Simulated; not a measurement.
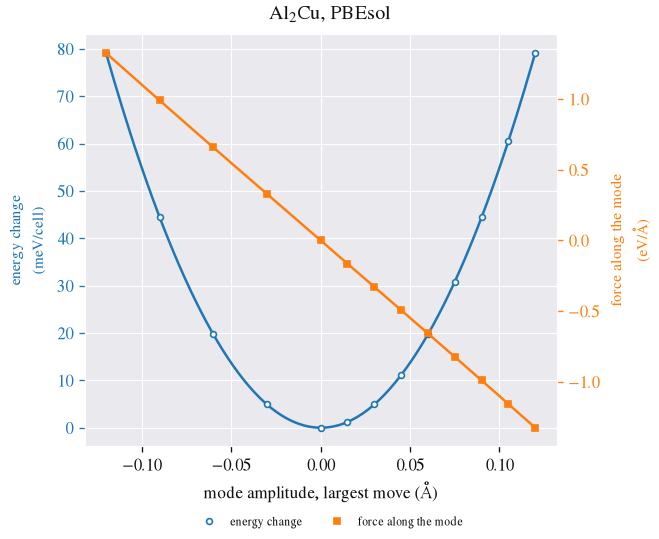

Caption: Energy change and force along the mode against mode amplitude for Al₂Cu, space group I4/mcm (No. 140).

The points at mode amplitude −0.09, −0.03, 0.06 and 0.12 follow from computed ones by symmetry.

The energy rises on both sides of the starting structure, which is therefore a minimum along this path. The energy change is 79.1 meV/cell at mode amplitude −0.120 Å and 79.1 meV/cell at 0.120 Å; the lowest computed point is at mode amplitude 0.000 Å (0.0 meV/cell). The force along the mode falls from 1.32 eV/Å at mode amplitude −0.120 Å to −1.32 eV/Å at 0.120 Å, and changes sign near 0.000 Å. The harmonic force constant k (E = k x²/2 near the start) is 10.9 eV/Å². The phonon wavenumber is 146 cm⁻¹.

Computed with an electronic-structure code: a normal mode of the cell frozen into a crystal at growing amplitude, by plane-wave density functional theory with PAW datasets, free energies less that of the undisturbed cell; scalar-relativistic. Level: PBEsol, no spin polarisation.

| setting | value |
| --- | --- |
| wave cutoff | 420 eV |
| k mesh | 12×12×12 |
| occupations | Gaussian |
| smearing width | 0.15 eV |
| k shift | (0, 0, 0) (mesh steps) |
| start | relaxed |

Starting cell:
```xyz
6
Lattice="-2.9966 2.9966 2.4139 2.9966 -2.9966 2.4139 2.9966 2.9966 -2.4139" Properties=species:S:1:pos:R:3 pbc="T T T"
Al    3.9514    0.9548    0.0000
Al    2.0417    0.9548    2.4139
Al   -0.9548    2.0417    2.4139
Al    0.9548    2.0417    0.0000
Cu    0.0000    0.0000    3.6209
Cu    0.0000    0.0000    1.2070
```

Displacement pattern for amplitude 1 (x, y, z for each atom, in the order of the cell):
| atom | x | y | z |
| --- | --- | --- | --- |
| Al1 | 0.00 | 0.00 | 0.34 |
| Al2 | 0.00 | 0.00 | 0.34 |
| Al3 | 0.00 | 0.00 | −0.34 |
| Al4 | 0.00 | 0.00 | −0.34 |
| Cu5 | −1.00 | 0.00 | 0.00 |
| Cu6 | 1.00 | 0.00 | 0.00 |

Timing: 9 of the runs behind this (PBEsol single point; inputs of 6 atoms) took 15 to 58 s of wall time each (median 43 s), on 2 threads of Arm Neoverse V1. Launch command: `dft run input.yaml --threads 2 --pin off --max-ram 5120MiB --backend cpu --events-out ev --progress --plain --runs-dir out`. The hosts were shared with other jobs. The program was a development build.
